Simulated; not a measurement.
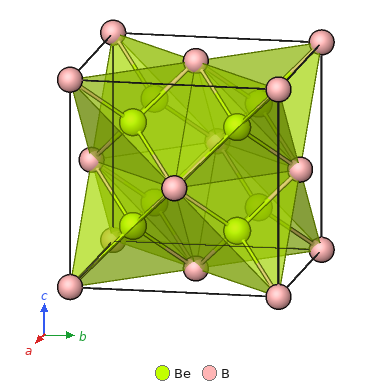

The image is a polyhedral drawing of a crystal, viewed slightly off an axis. Lines trace the edges of the conventional unit cell.

Be₂B, antifluorite, space group Fm-3m (No. 225), a = 4.569 Å, b = 4.569 Å, c = 4.569 Å, α = 90.00°, β = 90.00°, γ = 90.00°. Origin of the cell: a structure as deposited in the Crystallography Open Database. Earlier steps of the study may have refined or changed the cell and positions. It was the input of a calculation with the program.

This one geometry was computed with an electronic-structure code (DFT, plane waves, PAW) at three levels of theory: PBE, r2SCAN and LDA.

### Which level gives the highest pressure at this volume, and what does that say about its equilibrium volume?

Highest: PBE (0.0 GPa) and r2SCAN (0.1 GPa), which points to the largest equilibrium volume. Lowest, with the smallest volume: LDA (-6.0 GPa). Levels within 0.5 GPa of each other can't be told apart.

### How does the band gap change with the level of theory?

All levels give a metal.

### Collect the results in a table.

| level | cutoff (eV) | k-mesh of the run's cell | gap (eV) | pressure (GPa) |
| --- | --- | --- | --- | --- |
| PBE | 420 | 16×16×16 | metal | 0.0 |
| r2SCAN | 500 | 16×16×16 | metal | 0.1 |
| LDA | 420 | 16×16×16 | metal | -6.0 |

Gaps are taken on the k-mesh, the band path or extra points of each run.

Wall-clock times with 3 atoms in the input: PBE single point, 28 s; LDA single point, 28 s; r2SCAN single point, 32 s. They ran on one thread of Arm Neoverse V1. Launch command: `dft run input.yaml --threads 1 --pin off --max-ram 2560MiB --backend cpu --events-out ev --progress --plain --runs-dir out`. This isn't a like-for-like benchmark. The hosts were shared, and the program was a development build.
